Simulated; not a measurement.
# Geometry relaxation of ZrSe2 (part 2 of 2)

ZrSe2 (slab, 3 atoms in the cell); DFT PBE+D3(BJ), scalar-relativistic, plane waves, PAW, no spin polarisation; cutoff 420 eV, 12×12×1 k-mesh, Gaussian smearing of 0.05 eV. The structure derives from an entry of the Crystallography Open Database. It belongs to a series of runs on one base structure; here: sheet relaxed with its cell in the plane.

## Log, continued
```
SCF iter   1: F=—  HF=-15126.873103 eV  |F-HF|=—  |Δ(HF+E_count)|=         —  Δρ=1.36e-4  dr2=1.88e-4  ethr=4.57e-7  p=0.000 e·Å  D=2.85e-7 V/Å  ΔV_dip=-0.00 eV  dr2_dipole=6.31e-12  V_vac-E_F(+/−)=5.35/5.35 eV  ⟨swp⟩=3.1  Hψ=2707  notcnv=0
efield: sawtooth ramp at fractional position 0.9800 (handed on by an earlier solve), width 0.0400; the density the first Hamiltonian is built on has a dipole p = 0.000 e·Å; the dipole correction subtracts the counter field D = 2.85e-7 V/Å, which shifts the + side's vacuum level by -0.00 eV against the − side's; the planar-averaged density in the ramp window peaks in size at 5.9e-6 e/Å³
preconditioner: auto → Resta (q_TF=auto, 2.032 Å⁻¹)  ε∞=2.4  [insulator: Δε(μ)=0.380 eV  Ē_g=7.829 eV  σ=0.050 eV  W_gap=1.00  n_scr=42 (ndim 8)  ℏωp=9.3 eV  f_vac=0.687  D(μ)=0.00/eV (n_scr^D=0)  ε∞_Penn≈2.4  vacuum switching on, ρ_ref=4.4e-3 e/Å³]
SCF iter   2: F=—  HF=-15126.873073 eV  |F-HF|=—  |Δ(HF+E_count)|=   3.04e-5  Δρ=9.65e-5  dr2=5.22e-5  ethr=4.27e-7  p=-0.000 e·Å  D=-3.51e-7 V/Å  ΔV_dip=0.00 eV  dr2_dipole=1.14e-11  V_vac-E_F(+/−)=5.34/5.34 eV  ⟨swp⟩=2.0  Hψ=627  notcnv=0
SCF iter   3: F=—  HF=-15126.873044 eV  |F-HF|=—  |Δ(HF+E_count)|=   2.83e-5  Δρ=4.11e-5  dr2=7.05e-6  ethr=1.19e-7  p=0.000 e·Å  D=2.32e-7 V/Å  ΔV_dip=-0.00 eV  dr2_dipole=4.02e-12  V_vac-E_F(+/−)=5.34/5.34 eV  ⟨swp⟩=2.0  Hψ=631  notcnv=0
SCF iter   4: F=—  HF=-15126.873106 eV  |F-HF|=—  |Δ(HF+E_count)|=   6.22e-5  Δρ=1.13e-5  dr2=5.25e-7  ethr=1.60e-8  p=-0.000 e·Å  D=-8.30e-7 V/Å  ΔV_dip=0.00 eV  dr2_dipole=6.11e-11  V_vac-E_F(+/−)=5.34/5.34 eV  ⟨swp⟩=2.0  Hψ=650  notcnv=0
SCF iter   5: F=-15126.873107 eV  HF=-15126.873107 eV  |F-HF|=4.80e-8  |Δ(HF+E_count)|=   1.07e-7  Δρ=2.58e-6  dr2=2.63e-8  ethr=8.93e-11  p=0.000 e·Å  D=2.19e-6 V/Å  ΔV_dip=-0.00 eV  dr2_dipole=3.87e-10  V_vac-E_F(+/−)=5.33/5.33 eV  ⟨swp⟩=4.6  Hψ=2408  notcnv=0
SCF 4 converged in 5 iterations: F = -15126.873107 eV  dr2 = 2.63e-8
relax step   4: F+E_penalty+E_count = -15126.87310662 eV  Δ(F+E_penalty+E_count) = -5.150e-4 eV  max|allowed force component| = 1.286e-2 eV/Å  Δτ_max = 0.0032 Å  P = -0.031 GPa  Ω = 257.797 Å³  energy of the carried Pulay correction = +1.720e-4 eV  fix = [c, alpha, beta]  reactions: c -0.028 GPa  (5 SCF iters, dr2 threshold 3.93e-8 eV, accepted)
Initial wavefunctions: pseudopotential atomic-orbital guess (no wavefunctions were taken with the density)
iter 1 solved again at ethr=6.65e-8 eV; its pass at ethr=3.10e-3 eV (dr2=2.93e-5 eV) is discarded
SCF iter   1: F=—  HF=-15126.872903 eV  |F-HF|=—  |Δ(HF+E_count)|=         —  Δρ=1.07e-5  dr2=6.07e-8  ethr=6.65e-8  p=0.000 e·Å  D=2.19e-6 V/Å  ΔV_dip=-0.00 eV  dr2_dipole=4.08e-10  V_vac-E_F(+/−)=5.33/5.33 eV  ⟨swp⟩=4.6  Hψ=4061  notcnv=0
efield: sawtooth ramp at fractional position 0.9800 (handed on by an earlier solve), width 0.0400; the density the first Hamiltonian is built on has a dipole p = 0.000 e·Å; the dipole correction subtracts the counter field D = 2.19e-6 V/Å, which shifts the + side's vacuum level by -0.00 eV against the − side's; the planar-averaged density in the ramp window peaks in size at 5.9e-6 e/Å³
preconditioner: auto → Resta (q_TF=auto, 2.032 Å⁻¹)  ε∞=2.4  [insulator: Δε(μ)=0.383 eV  Ē_g=7.832 eV  σ=0.050 eV  W_gap=1.00  n_scr=42 (ndim 8)  ℏωp=9.3 eV  f_vac=0.688  D(μ)=0.00/eV (n_scr^D=0)  ε∞_Penn≈2.4  vacuum switching on, ρ_ref=4.4e-3 e/Å³]
SCF iter   2: F=—  HF=-15126.872944 eV  |F-HF|=—  |Δ(HF+E_count)|=   4.05e-5  Δρ=5.58e-6  dr2=2.20e-8  ethr=1.38e-10  p=-0.000 e·Å  D=-2.92e-6 V/Å  ΔV_dip=0.00 eV  dr2_dipole=7.09e-10  V_vac-E_F(+/−)=5.33/5.33 eV  ⟨swp⟩=2.6  Hψ=971  notcnv=0
SCF iter   3: F=—  HF=-15126.872944 eV  |F-HF|=—  |Δ(HF+E_count)|=   4.34e-8  Δρ=1.72e-6  dr2=3.37e-8  ethr=5.01e-11  p=0.000 e·Å  D=1.03e-5 V/Å  ΔV_dip=-0.00 eV  dr2_dipole=8.62e-9  V_vac-E_F(+/−)=5.33/5.33 eV  ⟨swp⟩=2.0  Hψ=633  notcnv=0
SCF iter   4: F=—  HF=-15126.872944 eV  |F-HF|=—  |Δ(HF+E_count)|=  5.06e-10  Δρ=7.99e-7  dr2=3.13e-9  ethr=5.01e-11  p=-0.000 e·Å  D=-2.71e-6 V/Å  ΔV_dip=0.00 eV  dr2_dipole=5.90e-10  V_vac-E_F(+/−)=5.33/5.33 eV  ⟨swp⟩=2.0  Hψ=575  notcnv=0
SCF iter   5: F=—  HF=-15126.872944 eV  |F-HF|=—  |Δ(HF+E_count)|=   3.33e-9  Δρ=1.94e-7  dr2=1.80e-10  ethr=7.12e-12  p=-0.000 e·Å  D=-3.44e-7 V/Å  ΔV_dip=0.00 eV  dr2_dipole=1.24e-11  V_vac-E_F(+/−)=5.33/5.33 eV  ⟨swp⟩=2.0  Hψ=563  notcnv=0
SCF iter   6: F=—  HF=-15126.872944 eV  |F-HF|=—  |Δ(HF+E_count)|=   1.34e-9  Δρ=1.13e-7  dr2=1.07e-10  ethr=1.00e-12  p=0.000 e·Å  D=2.45e-8 V/Å  ΔV_dip=-0.00 eV  dr2_dipole=5.62e-15  V_vac-E_F(+/−)=5.33/5.33 eV  ⟨swp⟩=2.0  Hψ=636  notcnv=0
SCF iter   7: F=-15126.872944 eV  HF=-15126.872944 eV  |F-HF|=4.73e-11  |Δ(HF+E_count)|=  1.26e-10  Δρ=3.28e-8  dr2=1.50e-12  ethr=1.00e-12  p=0.000 e·Å  D=6.07e-8 V/Å  ΔV_dip=-0.00 eV  dr2_dipole=1.06e-13  V_vac-E_F(+/−)=5.33/5.33 eV  ⟨swp⟩=6.7  Hψ=2748  notcnv=0
SCF 5 converged in 7 iterations: F = -15126.872944 eV  dr2 = 1.50e-12
relax step   5: F+E_penalty+E_count = -15126.87294392 eV  Δ(F+E_penalty+E_count) = +1.627e-4 eV  max|allowed force component| = 1.273e-2 eV/Å  Δτ_max = 0.0000 Å  P = -0.032 GPa  Ω = 257.797 Å³  fix = [c, alpha, beta]  reactions: c -0.028 GPa  stress off target by 3.34e-2 GPa on what of the cell is left free  SCF on the basis re-selected at this cell (its energy is not comparable with the rows above)  (7 SCF iters)
```

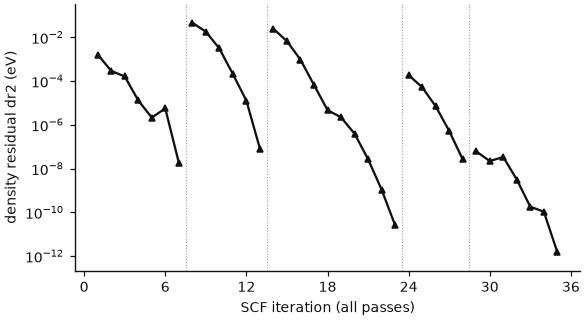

Convergence of the self-consistent field: density residual dr2 against the SCF iteration. The dotted lines part the SCF passes of the relaxation: geometry steps, rejected trials and re-solves on a re-selected basis. The 5 passes take 5 to 10 iterations each, 35 in all.

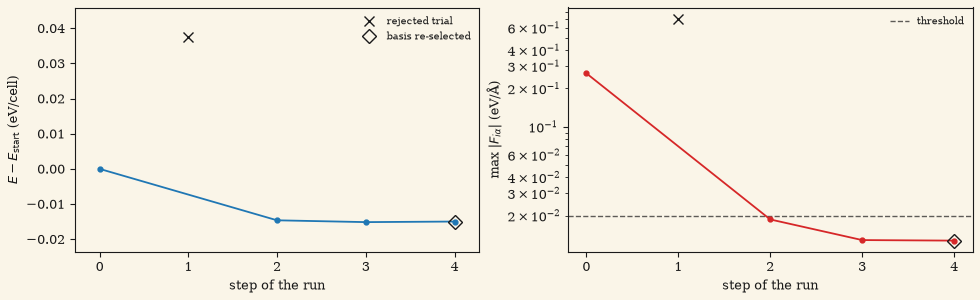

Progress of the relaxation, step by step (the first geometry is step 0 here and step 1 in the log).

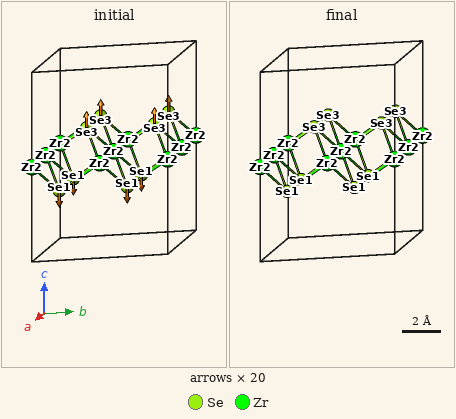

Before (left) and after (right) the relaxation, at one scale (ball-and-stick view of the 2 × 2 repeat of the cell, with the vacuum cut short, seen slightly off an axis). The orange arrows give the displacements (without the part carried along by the change of the cell), magnified 20 times. The energy falls by 15.1 meV per cell of the calculation in 3 geometry steps. The largest force component goes from 0.26 to 0.013 eV/Å. The line search rejected the trial step at point 1 (counted from 0) and went back. The largest moves relative to the cell, 0.046 Å, are those of Se1 and Se3. Zr stays in place. In the plane the drawn cell goes a 7.596 → 7.513 Å (−1.1 %), b 7.596 → 7.513 Å (−1.1 %). Distances before and after: Se1–Zr2 2.684 → 2.692 Å. A last SCF at the same geometry on a re-selected plane-wave basis shifts the energy by +0.2 meV per cell of the calculation. (Atoms are counted from 1 in the order of the input.)

```
basis re-selected at this cell: Δ(F+E_penalty+E_count) = +1.627e-4 eV, ΔP = -0.000 GPa vs the last step (what re-selecting the basis moved, of the pressure what is left beyond the Pulay correction that the steps carried, after the strain that the cell walked since its last selection, with what the two solves' SCF thresholds leave and, on support functions, any second-order correction that the steps lacked; it is no measure of the basis error at this ecutwfc). This SCF's stress stands 3.34e-2 GPa from its target on what of the cell is left free (relax.cell.stress_tol is 5.00e-2 GPa) and its largest allowed force component is 1.27e-2 eV/Å (relax.f_tol is 2.00e-2 eV/Å): within both
SCF converged after 7 iterations
Free energy (F): -15126.872944 eV
Harris-Foulkes:  -15126.872944 eV  (|F-HF|=4.73e-11)
Internal energy: -15126.872944 eV  (E = F + TS)
E sigma→0 (E₀):  -15126.872944 eV
Fermi energy:    -1.069268 eV
Dipole field:    D = -0.000000 V/Å  (p = -0.000000 e·Å, saw-weighted, corrected)
Work function:   Φ+ = 5.3334 eV   Φ− = 5.3334 eV
Levels:          The Fermi level and band energies are counted from a zero that moves with the ramp; work functions are not
--- Per-component energies (eV) ---
  E_band       = -1334.669546
  E_kinetic    = 570.106485
  E_local      = -34891.671740  (includes V_loc(G=0)·N_el)
  E_nonlocal   = -1114.133612
  E_hartree    = 17064.872168
  E_xc         = -371.057286
  E_vxc        = -388.431146  (∫ρ·V_xc dr)
  E_paw        = -6775.248987  (= ΣΔE_a)
  E_vpaw       = 359.717392  (= ΣTr[D̂ρ^β])
  E_aug_tail   = -0.001163  (compensation charges beyond the density's cutoff)
  E_efield     = 0.000000  (sawtooth field / dipole correction)
  E_vefield    = 0.000000  (∫n·V_field dr)
  E_ewald      = 10391.079951
  E_disp       = -0.818760  (pairwise vdW)
  E_smearing   = -0.000000  (= −TS)
  E_closure    = -0.000000  (closes the sum)
  Σ components = -15126.872944   (vs F -15126.872944, Δ=0.00e0)
--- Forces (eV/Å), atoms counted from 1 ---
  atom   1  Se     0.00000000     0.00000000     0.01273021
  atom   2  Zr     0.00000000    -0.00000000    -0.00000175
  atom   3  Se     0.00000000    -0.00000000    -0.01272828
  max |Σ_I F_I| component: 1.87e-7 eV/Å
--- Stress (GPa, compression-positive) ---
       -0.033365       0.000000       0.000000
        0.000000      -0.033365       0.000000
        0.000000       0.000000      -0.028340
  P = ⅓ Tr σ = -0.0317 GPa (-0.317 kbar)
--- Band table (eV; the first three rows and the last of 19) ---
  k-point 0: bands = ["-50.7021", "-48.1205", "-48.1205", "-48.1203", "-48.1203", "-48.1139", "-48.1139", "-48.1136", "-48.1136", "-48.1130", "-48.1129", "-28.7483", "-28.6339", "-28.6339", "-14.2942", "-13.4129", "-5.4173", "-3.7620", "-3.7620", "-2.5042", "-1.2593", "-1.2593", "-0.1569", "-0.1569", "0.3614", "3.2133", "3.2133"]
  k-point 1: bands = ["-50.7014", "-48.1205", "-48.1204", "-48.1203", "-48.1203", "-48.1139", "-48.1138", "-48.1136", "-48.1136", "-48.1130", "-48.1128", "-28.7451", "-28.6476", "-28.6369", "-14.2313", "-13.4091", "-5.3274", "-3.9877", "-3.7281", "-2.3014", "-1.8583", "-1.5235", "-0.0891", "0.1304", "0.5306", "2.7661", "3.1628"]
  k-point 2: bands = ["-50.6993", "-48.1205", "-48.1204", "-48.1203", "-48.1198", "-48.1139", "-48.1138", "-48.1137", "-48.1135", "-48.1129", "-48.1128", "-28.7364", "-28.6844", "-28.6448", "-14.0556", "-13.3976", "-5.0798", "-4.3610", "-3.6511", "-2.9003", "-2.0634", "-1.9379", "-0.2243", "0.5989", "0.8658", "2.3253", "3.0953"]
  k-point 18: bands = ["-50.6892", "-48.1204", "-48.1203", "-48.1203", "-48.1173", "-48.1136", "-48.1136", "-48.1136", "-48.1134", "-48.1125", "-48.1125", "-28.7705", "-28.7705", "-28.6937", "-13.2121", "-13.2121", "-4.7824", "-4.7824", "-4.7559", "-3.4587", "-3.4587", "-3.3165", "0.6430", "1.1473", "1.1473", "3.1614", "3.1614"]
--- Relaxed structure (4 steps of the walk, 3 accepted, 1 SCFs on fresh bases) ---
  F+E_penalty+E_count = -15126.87294392 eV   max|allowed force component| = 1.273e-2 eV/Å   (the final SCF, on the basis selected at the relaxed cell)
  cell:  # Å, volume = 257.7965 Å³
    - [3.7564115473591615, -1.539010053817121e-18, -5.6523747211596465e-81]
    - [-1.8782057736795807, 3.253147827082246, -1.7064803667908818e-81]
    - [-3.13961448623076e-80, -2.9071579675042127e-80, 21.0960000173]
  atoms:
    - { symbol: Se, position: [0.6666666666666665, 0.3333333333333332, 0.4244291486955231] }
    - { symbol: Zr, position: [2.01958008586338e-24, 2.0331181988933055e-35, 0.500000003274956] }
    - { symbol: Se, position: [0.3333333333333332, 0.6666666666666664, 0.5755708480295209] }
```

## Trajectory as extended XYZ (Å, eV, eV/Å), 5 frames, from step=1 to step=5
```
3
Lattice="3.7980 0.0000 0.0000 -1.8990 3.2892 0.0000 0.0000 0.0000 21.0960" Properties=species:S:1:pos:R:3:forces:R:3 step=1 energy=-15126.85796 pressure_GPa=0.07
Se    1.8990    1.0964    9.0000    0.0000   0.0000  -0.2634
Zr    0.0000    0.0000   10.5480    0.0000   0.0000   0.0000
Se    0.0000    2.1928   12.0960    0.0000   0.0000   0.2633
3
Lattice="3.7352 0.0000 0.0000 -1.8676 3.2348 0.0000 0.0000 0.0000 21.0960" Properties=species:S:1:pos:R:3:forces:R:3 step=2 energy=-15126.82047 pressure_GPa=-0.83 accepted=F
Se    1.8676    1.0783    8.8746    0.0000   0.0000   0.7085
Zr    0.0000    0.0000   10.5480    0.0000   0.0000  -0.0001
Se    0.0000    2.1565   12.2214    0.0000   0.0000  -0.7083
3
Lattice="3.7649 0.0000 0.0000 -1.8825 3.2605 0.0000 0.0000 0.0000 21.0960" Properties=species:S:1:pos:R:3:forces:R:3 step=3 energy=-15126.87259 pressure_GPa=-0.10
Se    1.8825    1.0868    8.9570    0.0000   0.0000   0.0187
Zr    0.0000    0.0000   10.5480    0.0000   0.0000   0.0000
Se    0.0000    2.1737   12.1390    0.0000   0.0000  -0.0187
3
Lattice="3.7564 0.0000 0.0000 -1.8782 3.2531 0.0000 0.0000 0.0000 21.0960" Properties=species:S:1:pos:R:3:forces:R:3 step=4 energy=-15126.87311 pressure_GPa=-0.03
Se    1.8782    1.0844    8.9538    0.0000   0.0000   0.0129
Zr    0.0000    0.0000   10.5480    0.0000   0.0000   0.0000
Se    0.0000    2.1688   12.1422    0.0000   0.0000  -0.0128
3
Lattice="3.7564 0.0000 0.0000 -1.8782 3.2531 0.0000 0.0000 0.0000 21.0960" Properties=species:S:1:pos:R:3:forces:R:3 step=5 energy=-15126.87294 pressure_GPa=-0.03
Se    1.8782    1.0844    8.9538    0.0000   0.0000   0.0127
Zr    0.0000    0.0000   10.5480    0.0000   0.0000   0.0000
Se    0.0000    2.1688   12.1422    0.0000   0.0000  -0.0127
```

The run was set up as follows.

## Input
```yaml
crystal:
  lattice:
    - [3.79799806, 0.0, 0.0]
    - [-1.89899903, 3.2891628, 0.0]
    - [0.0, 0.0, 21.0960000173]
  atoms:
    - { symbol: Se, position: [0.66666667, 0.33333333, 0.4266211601] }
    - { symbol: Zr, position: [0.0, 0.0, 0.5] }
    - { symbol: Se, position: [0.33333333, 0.66666667, 0.5733788399] }
basis:
  ecutwfc: 420
  fft_grid_basis: typed
kpoints:
  mp_grid: { grid: [12, 12, 1] }
hamiltonian:
  xc: pbe
  dispersion: d3bj
scf:
  occupations: { method: gaussian, width: 0.05 }
output:
  forces: true
  eigenvalues: true
  stress: true
efield:
  axis: 3
  dipole_correction: true
  ramp_width: 0.04
relax:
  adjacent_minimum: "off"
  f_tol: 0.02
  max_steps: 60
  cell: { fix: [c, alpha, beta], stress_tol: 0.05 }
```

Command:
```bash
dft run input.yaml --threads 4 --pin off --max-ram 5898MiB --backend cpu --events-out ev --progress --plain --runs-dir out
```

## Summary

| quantity | value |
| --- | --- |
| outcome | converged |
| electrons treated | 44 |
| free energy | −15126.8729 eV |
| vacuum level above the Fermi level, top face | 5.33 eV |
| vacuum level above the Fermi level, bottom face | 5.33 eV |
| Fermi energy | −1.069 eV |
| gap on the k-point mesh | 0.38 eV |
| final volume | 257.80 Å³ |
| vacuum level above the Fermi level (upper face) | 5.33 eV |
| largest force (length of the vector) at the end | 0.013 eV/Å |
| hardware | 4 threads of Arm Neoverse N1, 24 GiB of memory available, shared host |
| wall time | 30 s (CPU time 1.9 min) |
| peak memory | 0.61 GiB |
